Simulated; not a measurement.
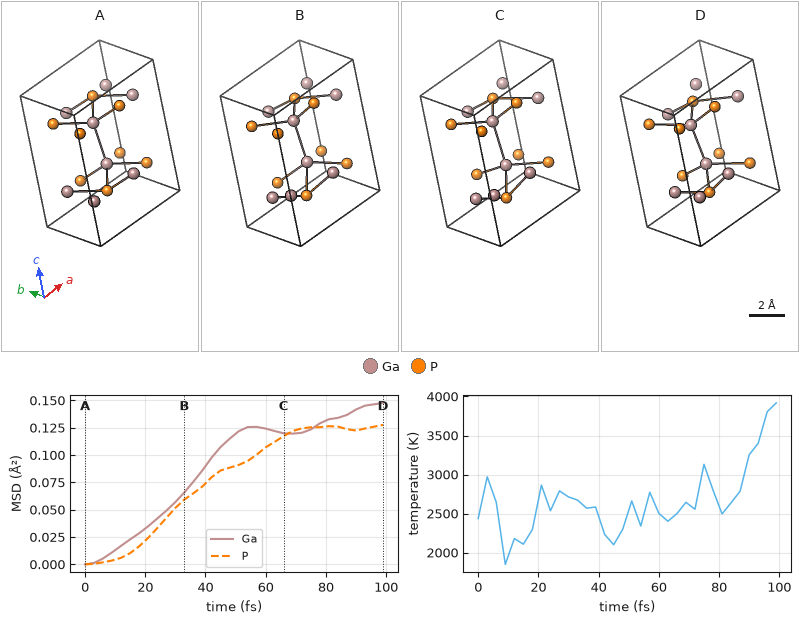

First-principles dynamics of a 16-atom cell of GaP (set up in R-3m), 99 fs long. Frames (A at 0 fs, B at 33 fs, C at 66 fs, D at 99 fs) and the history of the run. A ball-and-stick model of the reduced simulation cell, seen slightly off an axis. Bonds to atoms that aren't drawn are left out. Lengths and directions refer to the drawn axes.

All numbers below come from DFT PBE, scalar-relativistic, plane waves, PAW. Set-up: plane-wave cutoff 420 eV; k-point mesh 2 × 2 × 2; Fermi-Dirac smearing 0.224 eV; volume 1.1 times that of the reference crystal; Langevin thermostat (NVT); set temperature 2600 K; time step 3 fs; friction 0.05 per fs.

What do the frames and curves show?

Answer. The mean temperature in the second half is 2860 K (standard deviation 463 K). The potential energy in the second half lies on average 306 meV per atom above the first frame. The mean pressure there is 0.7 GPa. In the second half of the run the atoms are, in the root-mean-square, this far from where they began (common drift taken out): Ga 0.36 Å, P 0.34 Å. The run lasts only 99 fs, too short to tell vibration from diffusion.

Run time: the PBE dynamics run behind this (16 atoms in its input) took 4.5 min of wall time on 4 threads of Arm Neoverse N1, with a peak memory of 0.99 GiB. Launch command: `dft run input.yaml --threads 4 --pin off --max-ram 5120MiB --backend cpu --events-out ev --progress --plain --runs-dir out`. The host was shared, so the time is rough. The program was a development build.
